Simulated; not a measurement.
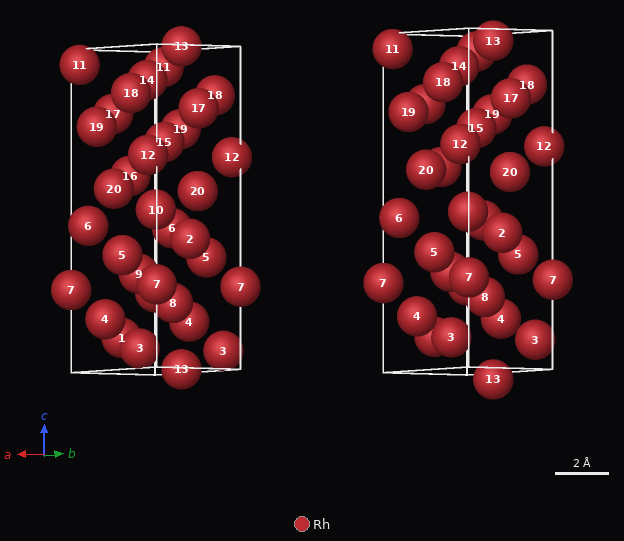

Two geometries of an interface cell of composition Rh, drawn at one scale. One is the start of a relaxation, the other its converged end. The picture is a spheres-only view of the cell of the calculation (origin shifted), seen from a free direction.

Computed with DFT PBE, scalar-relativistic, plane waves, PAW. Settings: plane-wave cutoff 420 eV; k-point mesh 10 × 6 × 3; occupations gaussian; smearing width 0.1 eV; no spin polarisation; cell relaxed at fixed a, b, alpha, beta, gamma; force threshold 0.02 eV/Å; at most 60 steps.

**Which of the two is the end point?**

The right one is the relaxed one. Case: symmetric tilt boundary Sigma 5 (3 1 0), mirror between planes, shift [0.5, 0]. The largest moves relative to the cell, 0.39 Å, are those of Rh3, Rh10, Rh13 and Rh20. Rh10 goes along −c. Cell: a unchanged at 3.830 Å, b unchanged at 6.056 Å, c 12.411 → 13.019 Å (+4.9 %). Volume +4.9 %. Near-neighbour distances that change, for instance: Rh10–Rh15 2.643 → 3.245 Å, Rh10–Rh20 2.059 → 2.477 Å, Rh10–Rh16 2.270 → 2.607 Å, Rh11–Rh17 2.708 → 2.874 Å. After 4 accepted moves (5 points after the start) the energy has fallen by 8.624 eV per cell of the calculation. The largest force component goes from 9.9 to 0.019 eV/Å. Pressure: 24.26 GPa at the start and 0.20 GPa at the end. At 1 point the geometry stayed and the basis and grid were re-selected for the new cell (energy shift of 10.2 meV per cell of the calculation at most each time).

A run of the PBE cell relaxation behind this (20 atoms in its input) needed 3.6 min on 4 threads of Intel Xeon 6975P-C (Granite Rapids), with a peak memory of 2.8 GiB. Launch command: `dft run input.yaml --threads 4 --pin off --max-ram 11264MiB --backend cpu --events-out ev --progress --plain --runs-dir out`. The host was shared, and the program was a development build.
